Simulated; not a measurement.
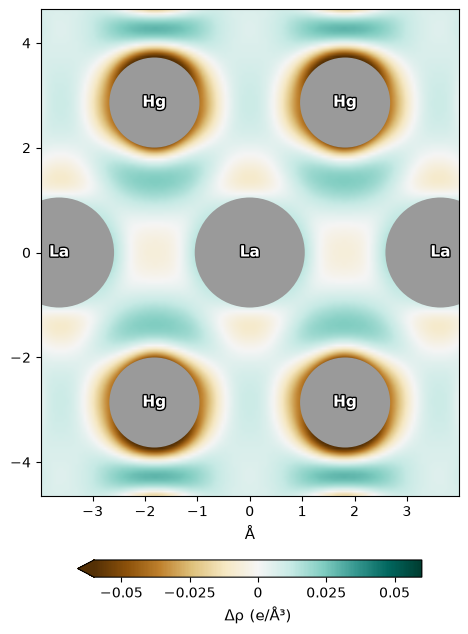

LaHg₂. Density of the crystal less the sum of free-atom densities: a map on the (110) plane of the conventional cell, with grey discs over the atomic cores. Cores are masked to 1.0 Å (La) and 0.9 Å (Hg).

Space group P6/mmm; the calculation finds a residual pressure of about 3 GPa at this fixed cell.

Theory: DFT PBE, scalar-relativistic, plane waves, PAW.

In a PAW calculation such maps are meaningful between the atoms, not at the nuclei.

Question: Read the map: where is density gained and where lost?

Answer: Hg–Hg (2.86 Å): Δρ is +0.03 e/Å³ at the midpoint. Hg–La (3.39 Å): Δρ is +0.012 e/Å³ at the midpoint. Over the whole cell, outside the masked cores, the largest gain, 0.03 e/Å³, lies 1.6 Å from a mercury nucleus, and the largest loss lies at the edge of the masked core of Hg. The rearranged charge, half the integral of |Δρ|, is about 0.19 e an atom.

Run time: 38 s on 1 thread of Arm Neoverse N1 (shared host), peak memory 0.43 GiB.
